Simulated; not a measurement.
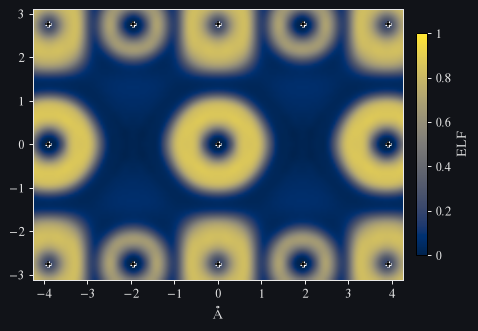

The electron localisation function on a plane through atoms (crosses mark nuclei in the plane).

Method: DFT r2SCAN, scalar-relativistic, plane waves, PAW.

Candidates:
A. FeB4, a = 4.51 Å, b = 5.25 Å, c = 3.00 Å, α = 90.00°, β = 90.00°, γ = 90.00°. Space group Pnnm; computed without spin polarisation.
B. SrTiO3, a = 3.91 Å, b = 3.91 Å, c = 3.91 Å, α = 90.00°, β = 90.00°, γ = 90.00°. Space group Pm-3m; computed without spin polarisation.
C. Al (slab), a = 3.99 Å, b = 3.99 Å, c = 22.99 Å, α = 90.00°, β = 90.00°, γ = 90.00°. 

Q: Which system is this?

A: Candidate B: SrTiO3 on the (101̄) plane of the conventional cell, which holds Sr, Ti and O. Ti–O (1.95 Å): the ELF peaks at about 0.85 in the valence shell of O, 0.6 Å from its nucleus, and is about 0.20 at the midpoint: no localised pair shows between them. Sr–O (2.76 Å): the ELF is about 0.05 at the midpoint; a closed-shell, largely ionic contact.

Wall time of the runs: r2SCAN cell relaxation (2 runs, 5 to 10 atoms), 7.3 to 57 s each on 2 to 4 threads; r2SCAN relaxation (8 atoms), 52 s on one thread. They ran on Intel Xeon 6975P-C (Granite Rapids). Each time covers all that its run computed. The hosts were shared, and the program was a development build.
